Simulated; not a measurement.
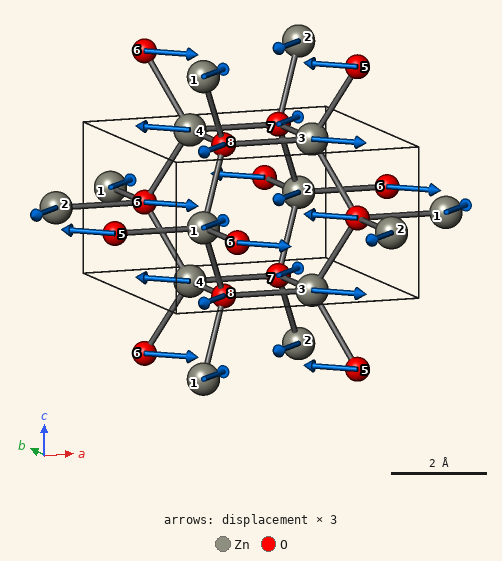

A relaxation of a crystal of ZnO (set up in P4_2/mnm). The starting structure is drawn; blue arrows show the displacements (the part carried along by the change of the cell is left out), 3 times their true length.

A ball-and-stick model of the cell of the calculation, seen slightly off an axis.

Case: relaxed kmesh: [1, 1, 2] Gamma-centred.

All numbers below come from an electronic-structure code, DFT PBE, scalar-relativistic, plane waves, PAW.

Input file:
```yaml
crystal:
  lattice:
    - [5.51757007, 0.0, 0.0]
    - [0.0, 5.51757007, 0.0]
    - [0.0, 0.0, 3.25877877]
  atoms:
    - { symbol: Zn, position: [0.18197284, 0.18197284, 0.5] }
    - { symbol: Zn, position: [0.81802716, 0.81802716, 0.5] }
    - { symbol: Zn, position: [0.68197284, 0.31802716, 0.0] }
    - { symbol: Zn, position: [0.31802716, 0.68197284, 0.0] }
    - { symbol: O, position: [0.81724723, 0.18275277, 0.5] }
    - { symbol: O, position: [0.18275277, 0.81724723, 0.5] }
    - { symbol: O, position: [0.68275277, 0.68275277, 0.0] }
    - { symbol: O, position: [0.31724723, 0.31724723, 0.0] }
basis:
  ecutwfc: 420
kpoints:
  mp_grid: { grid: [1, 1, 2] }
hamiltonian:
  xc: pbe
scf:
  occupations: { method: gaussian, width: 0.02 }
output:
  forces: true
  stress: true
  eigenvalues: true
relax:
  adjacent_minimum: "off"
  f_tol: 0.01
  max_steps: 60
  cell: { stress_tol: 0.05 }
```

Run as
```bash
dft run input.yaml --threads 2 --pin off --max-ram 5120MiB --backend cpu --events-out ev --progress --plain --runs-dir out
```

> Describe the change and its energy.

The largest moves relative to the cell, 0.43 Å, are those of Zn1, Zn2, Zn3 and Zn4. Zn3 goes along [1 −1 0]. By element the largest moves are Zn 0.43 Å, O 0.42 Å. The volume changes by −23.3 %, with a = b 5.518 → 4.433 Å (−19.7 %), c 3.259 → 3.872 Å (+18.8 %). Among the contacts that change: Zn1–O5 3.505 → 2.216 Å, Zn1–O5 (another image) 2.012 → 2.216 Å, Zn1–O8 1.941 → 1.936 Å. New near contacts form: Zn1–O5 (3.51 → 2.22 Å), Zn1–O6 (3.51 → 2.22 Å), Zn2–O5 (3.51 → 2.22 Å), Zn2–O6 (3.51 → 2.22 Å). Among the angles between lasting bonds that change: O7–Zn2–O7 114.1° → 180.0°, Zn2–O7–Zn2 114.1° → 180.0°, Zn2–O7–Zn3 112.7° → 90.0°. The space group (tolerance 0.01 Å) goes from P4_2/mnm (No. 136) to I4/mmm (No. 139). Over 12 accepted moves (16 points after the start) the energy falls by 113 meV per atom. Largest force component: 0.16 eV/Å at the start, under 0.0001 eV/Å at the end. The pressure goes from 2.50 to 0.00 GPa. The line search rejected the trial step at point 8 of the run, counted from 0. The SCF was repeated 3 times at an unchanged geometry on a basis and grid sized afresh for the cell, which shifted the energy by 11.0 meV per atom at most.

Timing: the PBE cell relaxation behind this (8 atoms in its input) took 13 s on 2 threads of Intel Xeon at 2.7 GHz, with a peak memory of 0.37 GiB. The host was shared, so the time is rough. The program was a development build.
